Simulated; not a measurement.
```yaml
crystal:
  lattice:
    - [5.94479, 0.00000, 0.00000]
    - [0.00000, 5.94479, 0.00000]
    - [0.00000, 0.00000, 5.94479]
  atoms:
    - { symbol: Mg, position: [0.00000, 0.00000, 0.00000] }
    - { symbol: Mg, position: [0.50000, 0.50000, 0.00000] }
    - { symbol: Mg, position: [0.50000, 0.00000, 0.50000] }
    - { symbol: Mg, position: [0.00000, 0.50000, 0.50000] }
    - { symbol: Te, position: [0.50000, 0.00000, 0.00000] }
    - { symbol: Te, position: [0.00000, 0.50000, 0.00000] }
    - { symbol: Te, position: [0.00000, 0.00000, 0.50000] }
    - { symbol: Te, position: [0.50000, 0.50000, 0.50000] }
```

Space group Fm-3m. The cell comes from a database of computed structures, not from a measurement.

All numbers below come from DFT PBE, scalar-relativistic, plane waves, PAW.

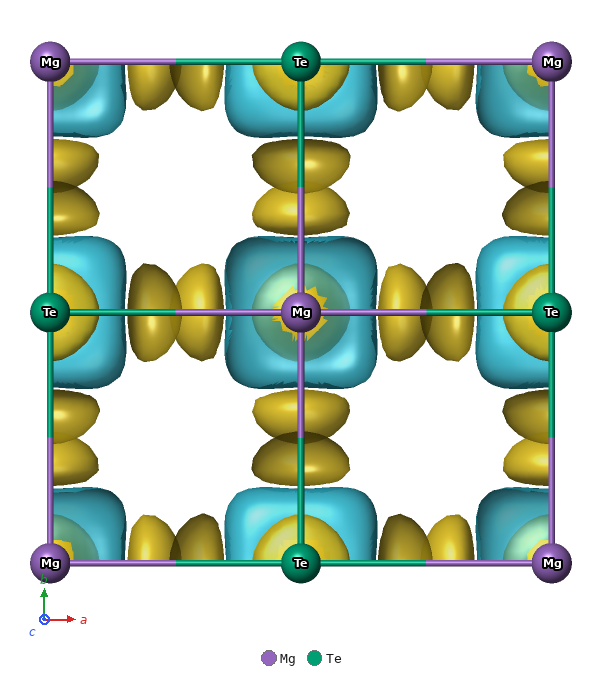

MgTe. Deformation density (self-consistent density less superposed neutral spherical atoms): yellow surfaces at +0.03 and cyan ones at −0.03 e/Å³, in the conventional cell seen along the c axis (the regions close to the nuclei are left out). Cores are masked to 0.9 Å (Mg) and 0.9 Å (Te).

In a PAW calculation such maps are meaningful between the atoms, not at the nuclei.

Question: What does the deformation density say about the bonding?

Answer: Mg–Te (2.97 Å): Δρ is +0.04 e/Å³ at the midpoint. Over the whole cell, outside the masked cores, the largest gain, 0.05 e/Å³, lies 1.2 Å from a tellurium nucleus and 1.7 Å from a magnesium one, and the largest loss, 0.04 e/Å³, lies 1.0 Å from a magnesium nucleus. In all about 0.19 e an atom is rearranged against the free atoms. Bader charges: Mg +1.58 and Te −1.58 e.

Question: Metal or insulator at this level?

Answer: It is gapped, with a Kohn–Sham gap of 0.46 eV on the k-point mesh.

Run time: 12 s on 1 thread of Arm Neoverse V1, with other jobs on the host, peak memory 0.33 GiB.
